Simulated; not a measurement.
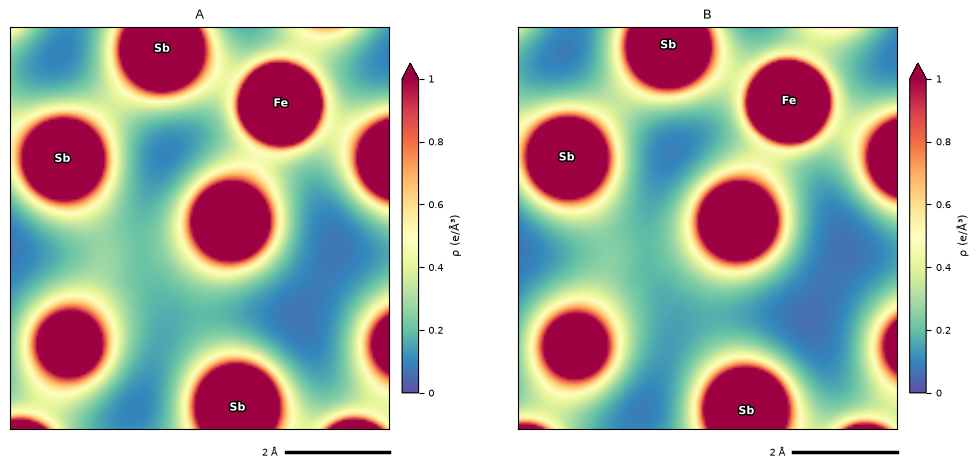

FeSb$_{2}$. The valence pseudo-density of two cells that differ in size and shape, on the (111) plane of each (indices in the axes of the calculation cell), at one length scale and on one colour scale: B has 19.9 Å³ an atom and A 18.7.

Space group Pnnm; computed without spin polarisation.

Method: DFT PBEsol, scalar-relativistic, plane waves, PAW.

Core electrons are frozen (PAW), and the valence fields are smoothed inside the atomic spheres.

The larger cell:

```cif
data_structure
_symmetry_space_group_name_H-M 'P 1'
_symmetry_Int_Tables_number 1
_cell_length_a 5.8159
_cell_length_b 6.4883
_cell_length_c 3.1589
_cell_angle_alpha 90.000
_cell_angle_beta 90.000
_cell_angle_gamma 90.000
_cell_volume 119.20
loop_
_atom_site_label
_atom_site_type_symbol
_atom_site_fract_x
_atom_site_fract_y
_atom_site_fract_z
_atom_site_occupancy
Fe1 Fe 0.00000 0.00000 0.00000 1
Fe2 Fe 0.50000 0.50000 0.50000 1
Sb1 Sb 0.19166 0.64631 0.00000 1
Sb2 Sb 0.80834 0.35369 0.00000 1
Sb3 Sb 0.69166 0.85369 0.50000 1
Sb4 Sb 0.30834 0.14631 0.50000 1
```

The smaller cell: a = 5.728 Å, b = 6.370 Å, c = 3.077 Å, α = 90.00°, β = 90.00°, γ = 90.00°.

What does the compression do to the bonding and the properties?

Answer. From the larger cell to the smaller, Sb–Sb goes from 2.93 to 2.87 Å, and the density at its midpoint from 0.35 to 0.38 e/Å³; Fe–Sb goes from 2.57 to 2.53 Å, and the density at its midpoint from 0.41 to 0.44 e/Å³; the pressure goes from −3.2 to 3.9 GPa.

Timing: of two timed runs behind this (PBEsol fixed-volume relaxation; inputs of 6 atoms), the shorter needed 51 s of wall time and the longer 54 s, on 2 threads of Intel Xeon 6975P-C (Granite Rapids). Launch command: `dft run input.yaml --threads 2 --pin off --max-ram 5120MiB --backend cpu --events-out ev --progress --plain --runs-dir out`. The hosts were shared, so the times are rough. The program was a development build.
